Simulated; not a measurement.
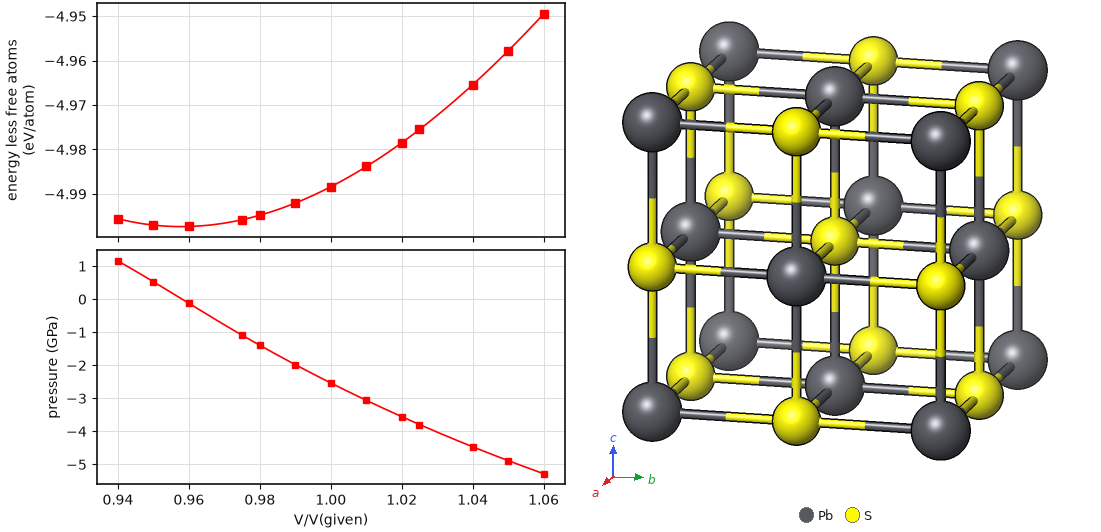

The picture above shows the energy less free atoms and pressure against V/V(given) for PbS, space group Fm-3m (No. 225). The conventional cell is drawn beside the plot.

Structure:
```yaml
crystal:
  lattice:
    - [0.00000, 2.96500, 2.96500]
    - [2.96500, 0.00000, 2.96500]
    - [2.96500, 2.96500, 0.00000]
  atoms:
    - { symbol: Pb, position: [0.00000, 0.00000, 0.00000] }
    - { symbol: S, position: [0.50000, 0.50000, 0.50000] }
```

Method: periodic Kohn-Sham DFT of a crystal at fixed atoms, scaled to the stated factor times the given cell; pressure positive in compression, energy less spherical unpolarised free atoms. Level: LDA, no spin-orbit coupling.

method all-electron LAPW; relativity scalar; k mesh 8×8×8; occupations Fermi–Dirac; smearing width 0.01 eV; basis error target 0.5 (meV/atom); nucleus Gaussian.

V(given) is 26.07 Å³/atom.

> Give the fitted equation-of-state parameters.

A third-order Birch–Murnaghan fit gives V0 = 24.97 Å³/atom, B0 = 63.7 GPa and B′ = 3.9.

> Read off the course of the pressure.

It falls from 1.154 GPa at V/V(given) 0.940 to −5.280 GPa at 1.060, and changes sign near 0.958.

Limits of the calculation: no spin-orbit coupling on heavy atoms; small gap, it may come from the mesh.

Time and hardware: 13 timed runs behind this (inputs of 2 atoms) needed 5.6 to 18 s of wall time each (median 8 s), on one thread of Arm Neoverse V2. Launch command: `dft run input.yaml --threads 1 --pin off --max-ram 3072MiB --backend cpu --events-out ev --progress --plain --runs-dir out`. The hosts were shared with other jobs. The program was a development build.
